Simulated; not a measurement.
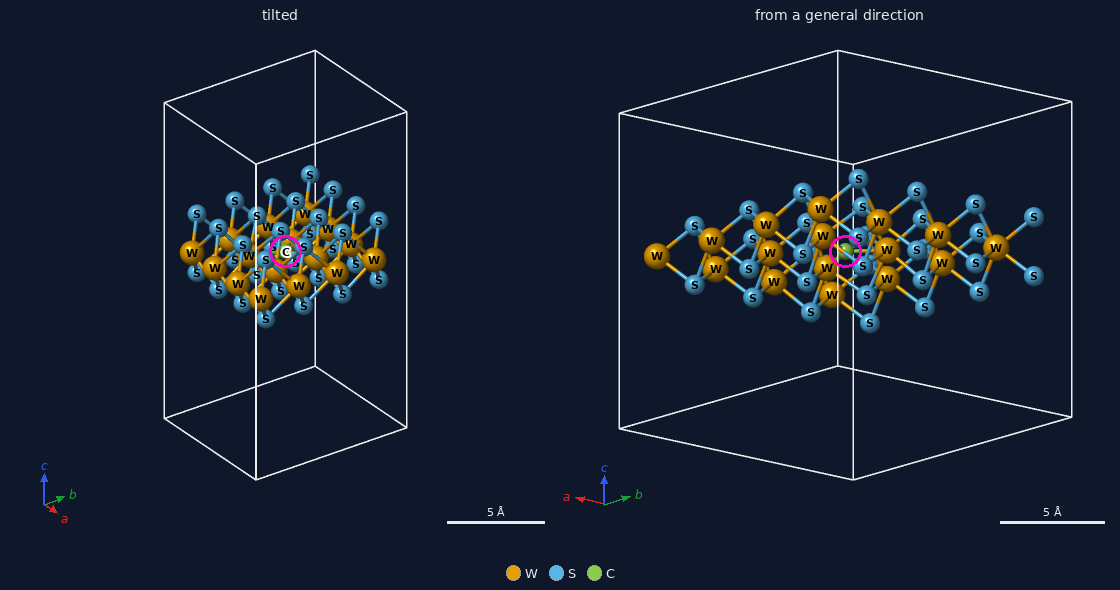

The crystal in a ball-and-stick representation, seen slightly off an axis and from a general direction. Atoms at the boundary of the supercell (the box) are drawn once for each face, edge or corner they touch. The host is WS2, in a cell of 48 sites, and the cell carries a charge of +2. A ring marks the defect's site.

### Where does the cell differ from the host, and how?

An interstitial carbon atom. It is bonded to three W in a trigonal planar arrangement at about 2.0 Å. Some metal-metal contacts may not be counted.

The atoms were relaxed in the host's cell with DFT PBE+D3(BJ), scalar-relativistic, plane waves, PAW.

Cost: the PBE+D3(BJ) relaxation behind this (49 atoms in its input) took 4.8 min on 4 threads of Arm Neoverse V2, with a peak memory of 8.1 GiB. The machine was shared, so the time is rough. The program was a development build.
